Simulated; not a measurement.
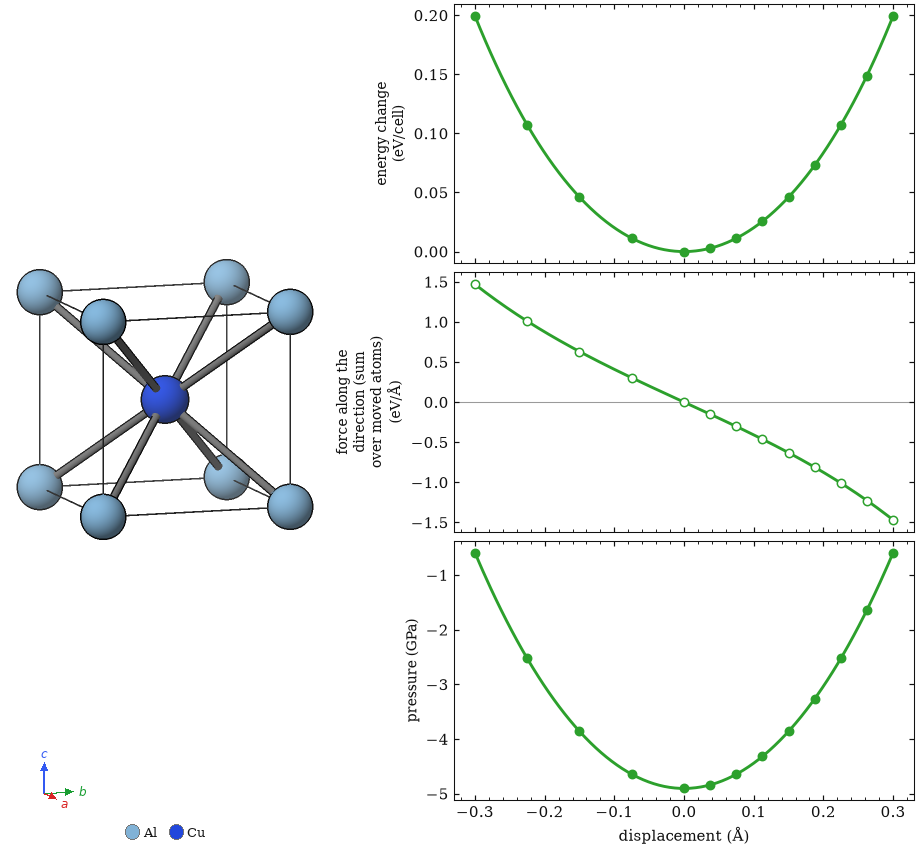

The plot gives the computed energy change, force along the direction (sum over moved atoms) and pressure against displacement for AlCu, space group Pm-3m (No. 221). The cell is drawn beside the plot.

Structure:
```
CELL_PARAMETERS angstrom
2.99751 0.00000 0.00000
0.00000 2.99751 0.00000
0.00000 0.00000 2.99751
ATOMIC_POSITIONS crystal
Al 0.00000 0.00000 0.00000
Cu 0.50000 0.50000 0.50000
```

How it was computed, with an electronic-structure code: all atoms of one element of a crystal moved along a line, all else fixed, by plane-wave density functional theory with PAW datasets, free energies less that of the undisturbed cell, pressure positive in compression; scalar-relativistic. Level: r2SCAN, no spin polarisation.

| setting | value |
| --- | --- |
| wave cutoff | 500 eV |
| k mesh | 16×16×16 |
| occupations | Gaussian |
| smearing width | 0.15 eV |
| k shift | (0, 0, 0) (mesh steps) |
| start | as given |
| moved element | Cu |
| direction | (−0.5774, −0.5774, −0.5774) (Cartesian unit vector) |

The points at displacement −0.225, −0.075, 0.15 and 0.3 follow from computed ones by symmetry.

### Does the undistorted structure sit at the bottom of the curve?

Yes: the energy rises on both sides of the starting structure, which is therefore a minimum along this path.

### What does the force along the direction (sum over moved atoms) do across the range?

It falls from 1.47 eV/Å at displacement −0.3000 Å to −1.47 eV/Å at 0.3000 Å, and changes sign near 0.000 Å.

### How does the pressure vary with displacement?

It goes from −0.592 GPa at displacement −0.3000 Å to −0.592 GPa at 0.3000 Å, not monotonically, with a low of −4.904 GPa at 0.0000 Å.

### What does the calculation give for the harmonic force constant k (E = k x²/2 near the start)?

3.99 eV/Å².

Caveats: reference crystal is not relaxed.

Timing: 9 of the runs behind this (r2SCAN single point; inputs of 2 atoms) needed 22 to 32 s of wall time each (median 29 s), on one thread of AMD EPYC (Zen 3) or Arm Neoverse V2. Launch command: `dft run input.yaml --threads 1 --pin off --max-ram 2560MiB --backend cpu --events-out ev --progress --plain --runs-dir out`. The hosts were shared with other jobs. The program was a development build.
